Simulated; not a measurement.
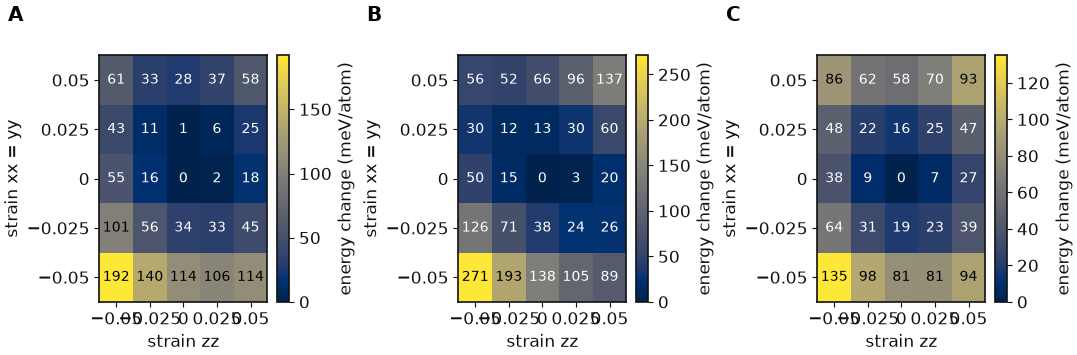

Each panel shows the map of the energy change over strain zz and strain xx = yy for one of these solids: AlRu, Pm-3m (No. 221), 13.4 Å³/atom; GaP, P6_3mc (No. 186), 20.9 Å³/atom; Si, P6/mmm (No. 191), 14.7 Å³/atom.

How it was computed, with an electronic-structure code: biaxial strain in the xy plane and strain along z of a crystal, fractional coordinates fixed, by plane-wave density functional theory with PAW datasets, free energies less that of the undisturbed cell, pressure positive in compression. Level: PBE, no spin polarisation.

> Which panel belongs to which solid?

A is Si (energy change from 0 meV/atom to 192 meV/atom); B is AlRu (energy change from 0 meV/atom to 271 meV/atom); C is GaP (energy change from 0 meV/atom to 135 meV/atom).

For AlRu, limits of the calculation: reference crystal is not relaxed.

For Si, limits of the calculation: reference crystal is not relaxed.

Timing: 75 of the runs behind this (PBE single point) took 2.8 to 17 s of wall time each (median 7 s), on 1 to 2 threads of Intel Xeon at 2.5 GHz (Skylake/Cascade Lake) or Intel Xeon at 2.7 GHz. The hosts were shared with other jobs. The program was a development build.
